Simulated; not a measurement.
System: GaAs (space group P6_3mc).

Method: plane-wave DFT, spinors without magnetism; energies at scaled volumes of the given cell, shape and fractions fixed, counted from the fit's minimum, third-order Birch-Murnaghan fit. All runs: no spin polarisation.

k mesh 8×8×4; occupations Fermi–Dirac; smearing width 0.05 eV; potentials built-in PAW; wave cutoff 420 eV; density cutoff 1680 eV.

Describe the result: the energy against volume, with one curve for each functional. The cases: LDA + spin-orbit; PBEsol + spin-orbit.

The fitted equilibrium volumes, smallest first, are LDA + spin-orbit 21.966, PBEsol + spin-orbit 22.635 Å³/atom. The fitted bulk moduli, smallest first, are PBEsol + spin-orbit 68.6, LDA + spin-orbit 73.8 GPa.

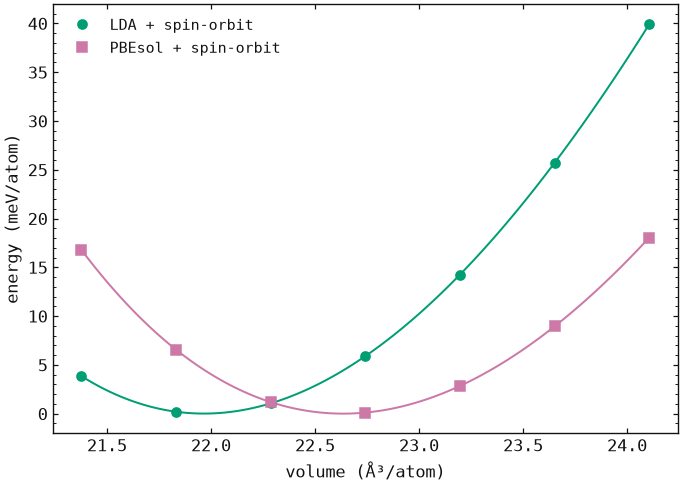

Keep in mind: the atomic fractions, and in a volume scan the shape, are frozen while scaling, which makes layered, chain and framework solids too stiff.

Timing: 16 timed runs behind this (inputs of 4 atoms) needed 26 s to 3.9 min of wall time each (median 30 s), on 2 threads of Arm Neoverse V1. The hosts were shared with other jobs. The program was a development build.
